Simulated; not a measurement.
The input:

```
crystal:
  lattice:
    - [-3.779982, 3.779982, 3.779982]
    - [3.779982, -3.779982, 3.779982]
    - [3.779982, 3.779982, -3.779982]
  atoms:
    - { symbol: B, position: [0.0, 0.5, 0.5] }
    - { symbol: B, position: [0.5, 0.0, 0.5] }
    - { symbol: B, position: [0.5, 0.5, 0.0] }
    - { symbol: "N", position: [0.0, 0.325, 0.325] }
    - { symbol: "N", position: [0.325, 0.0, 0.325] }
    - { symbol: "N", position: [0.0, 0.675, 0.675] }
    - { symbol: "N", position: [0.675, 0.0, 0.675] }
    - { symbol: "N", position: [0.325, 0.325, 0.0] }
    - { symbol: "N", position: [0.675, 0.675, 0.0] }
    - { symbol: Na, position: [0.0, 0.0, 0.0] }
    - { symbol: Sr, position: [0.5, 0.5, 0.5] }
    - { symbol: Sr, position: [0.5, 0.0, 0.0] }
    - { symbol: Sr, position: [0.0, 0.0, 0.5] }
    - { symbol: Sr, position: [0.0, 0.5, 0.0] }
  symmetry: { tolerance: 0.0003 }
kpoints:
  mp_grid: { grid: [5, 5, 5], shift: [0, 0, 0] }
  band_path:
    path:
      - [0.0, 0.0, 0.0]
      - [0.5, -0.5, 0.5]
      - [0.0, 0.0, 0.5]
      - [0.0, 0.0, 0.0]
      - [0.25, 0.25, 0.25]
      - [0.5, -0.5, 0.5]
      - [0.25, 0.25, 0.25]
      - [0.0, 0.0, 0.5]
    npoints: 8
magnetization:
  spin_polarized: false
scf:
  occupations: { method: fermi_dirac }
  lower_state_search: "off"
  max_iter: 200
hamiltonian:
  pseudopotentials: { kind: paw }
  xc: pbe
basis:
  ecutwfc: 420
  fft_grid_basis: typed
output:
  forces: true
  stress: true
  eigenvalues: true
  bader: true
  populations: true
  elf: true
  write_potential: true
  volumetric_format: npy
  dos:
    e_range: [-12, 8]
    de: 0.05
    projected: { site_lists: { B: [B], "N": ["N"], Na: [Na], Sr: [Sr] } }
checkpoint:
  read: saved_state
```

What will the band structure look like? The path is Γ–H–N–Γ–P–H–P–N.

The bands leave a gap. The gap along this path is 2.03 eV and indirect, from the valence-band top at H to the conduction-band bottom at Γ; the smallest direct gap is 2.85 eV, at Γ. Three bands meet at the valence-band top at H: it is triply degenerate (spin aside). The top valence band spans 0.8 eV and the lowest conduction band 1.9 eV. The direct gaps are 3.90 eV at N, 3.40 eV at H and 4.51 eV at P.

The atoms aren't at rest in this cell (largest force 1.4 eV/Å), so the relaxed material can differ.

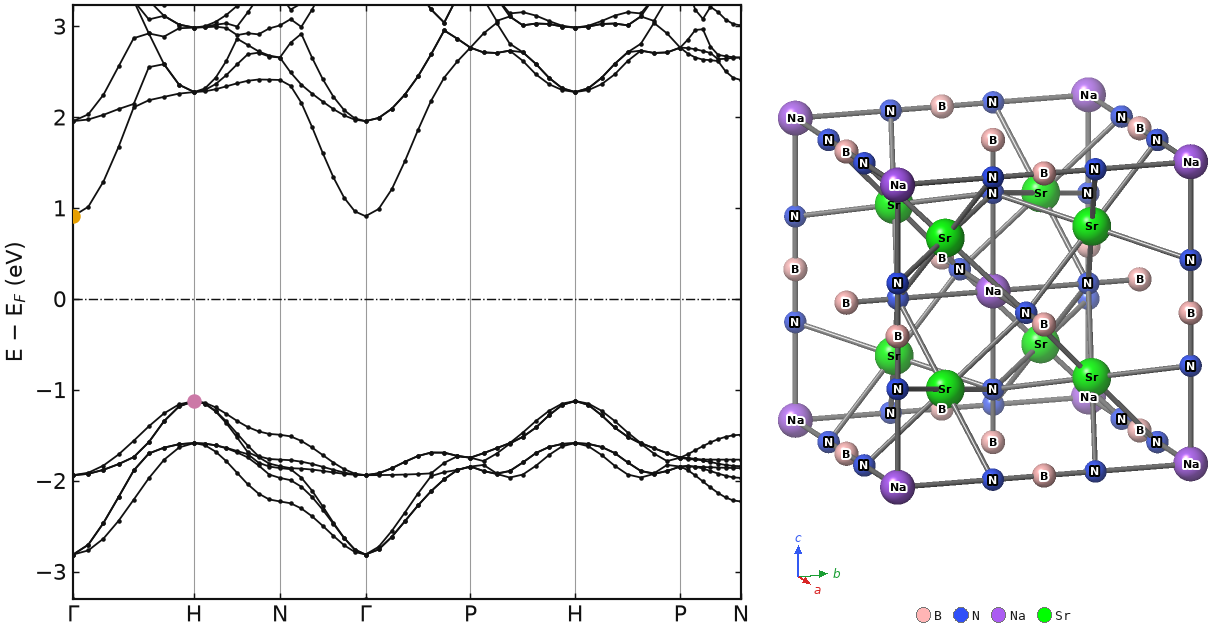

Band structure, beside the structure. Energies are counted from the Fermi level. The path runs straight from each named point to the next.

Time and hardware: the run behind this (14 atoms in its input) needed 2.3 min of wall time on one thread (processor not recorded). The program was a development build.
